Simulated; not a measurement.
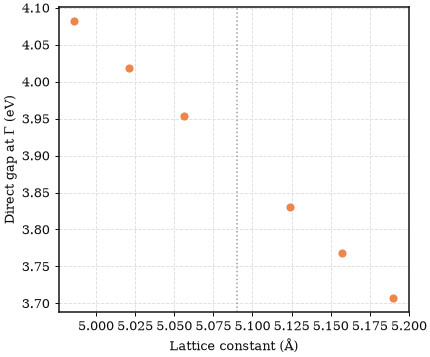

Direct gap at Γ. One run is left out (dotted line).

System: fluorite-type ZrO₂, space group Fm-3m (No. 225), 3 atoms in the primitive cell. The cell is scaled uniformly. Method: PBE with D4 dispersion, built-in PAW, no spin polarisation, no spin-orbit coupling, 9×9×9 k mesh, 420 eV cutoff, Fermi-Dirac smearing of 0.05 eV.

```csv
cell,Γ (eV)
a = 4.986 Å,4.08
a = 5.021 Å,4.02
a = 5.056 Å,3.95
a = 5.124 Å,3.83
a = 5.157 Å,3.77
a = 5.190 Å,3.71
```

### What does the missing run, at a = 5.090 Å, give?

A fit through the other points against the logarithm of the volume gives 3.89 eV at Γ (a straight line). The run itself gives 3.89 eV, within 0.01 eV of the estimate.

The smallest gap over all k points computed is 3.58, 3.52, 3.47, 3.41, 3.35, 3.30 and 3.24 eV in turn; it lies up to 0.50 eV under the lowest value plotted. LDA, GGA and most meta-GGA functionals understate gaps. The usual form of ZrO2 is monoclinic (baddeleyite). A mesh with an odd division misses points of the zone boundary, where a smaller gap can lie.

Time and hardware: 7 timed runs behind this (PBE+D4 single point; inputs of 3 atoms) took 0.95 to 1.6 s of wall time each (median 1.2 s), on 2 threads of Arm Neoverse V1. The hosts were shared, so the times are rough. The program was a development build.
